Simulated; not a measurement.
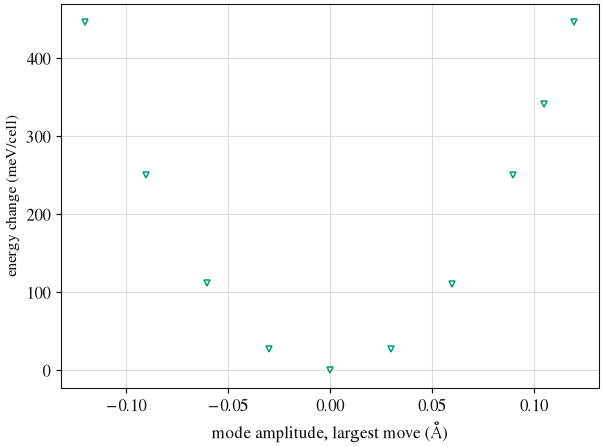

The plot gives the computed energy change against mode amplitude for SiO₂, space group P3_121 (No. 152).

The given structure:
```yaml
crystal:
  lattice:
    - [5.02014, 0.00000, 0.00000]
    - [-2.51007, 4.34757, 0.00000]
    - [0.00000, 0.00000, 5.50896]
  atoms:
    - { symbol: Si, position: [0.47651, 0.00000, 0.33333] }
    - { symbol: Si, position: [0.00000, 0.47651, 0.66667] }
    - { symbol: Si, position: [0.52349, 0.52349, 0.00000] }
    - { symbol: O, position: [0.41446, 0.25578, 0.20544] }
    - { symbol: O, position: [0.74422, 0.15869, 0.53877] }
    - { symbol: O, position: [0.84131, 0.58554, 0.87211] }
    - { symbol: O, position: [0.25578, 0.41446, 0.79456] }
    - { symbol: O, position: [0.15869, 0.74422, 0.46123] }
    - { symbol: O, position: [0.58554, 0.84131, 0.12789] }
```

Displacement pattern for amplitude 1 (x, y, z for each atom, in the order of the cell):
```csv
atom,x,y,z
Si1,0.02,-0.61,-0.24
Si2,-0.09,-0.36,0.10
Si3,0.18,-0.38,0.13
O4,-0.24,0.24,0.85
O5,-0.66,0.25,-0.19
O6,-0.45,0.60,-0.66
O7,0.42,0.67,-0.56
O8,0.16,0.34,0.89
O9,0.58,0.28,-0.33
```

Calculation: a normal mode of the cell frozen into a crystal at growing amplitude, by plane-wave density functional theory with PAW datasets, free energies less that of the undisturbed cell, pressure positive in compression; scalar-relativistic. Level: PBE, no spin polarisation.

- wave cutoff: 420 eV
- k mesh: 6×6×4
- occupations: Gaussian
- smearing width: 0.05 eV
- k shift: (0, 0, 0) (mesh steps)
- start: relaxed

From this curve and the settings, what does the calculation give for the force along the mode, pressure and gap on the k mesh at the same points?

The force along the mode falls from 7.5 eV/Å at mode amplitude −0.120 Å to −7.5 eV/Å at 0.120 Å, and changes sign near 0.000 Å. The pressure goes from −0.562 GPa at mode amplitude −0.120 Å to −0.570 GPa at 0.120 Å, not monotonically, with a high of 0.033 GPa at 0.000 Å. The gap on the k mesh stays open and runs from 5.313 eV at mode amplitude −0.120 Å to 5.326 eV at 0.120 Å, with its largest value, 5.683 eV, at 0.000 Å.

| mode amplitude, largest move (Å) | force along the mode (eV/Å) | pressure (GPa) | gap on the k mesh (eV) |
| --- | --- | --- | --- |
| −0.120 | 7.5 | −0.562 | 5.313 |
| −0.090 | 5.6 | −0.307 | 5.467 |
| −0.060 | 3.7 | −0.120 | 5.585 |
| −0.030 | 1.9 | −0.005 | 5.662 |
| 0.000 | 0.0 | 0.033 | 5.683 |
| 0.030 | −1.9 | −0.006 | 5.663 |
| 0.060 | −3.7 | −0.121 | 5.589 |
| 0.090 | −5.6 | −0.310 | 5.475 |
| 0.105 | −6.5 | −0.432 | 5.405 |
| 0.120 | −7.5 | −0.570 | 5.326 |

Timing: 10 of the runs behind this (PBE single point; inputs of 9 atoms) took 7.6 to 39 s of wall time each (median 25 s), on 2 threads of Intel Xeon at 2.5 GHz (Skylake/Cascade Lake). Launch command: `dft run input.yaml --threads 2 --pin off --max-ram 5120MiB --backend cpu --events-out ev --progress --plain --runs-dir out`. The hosts were shared, and the program was a development build.
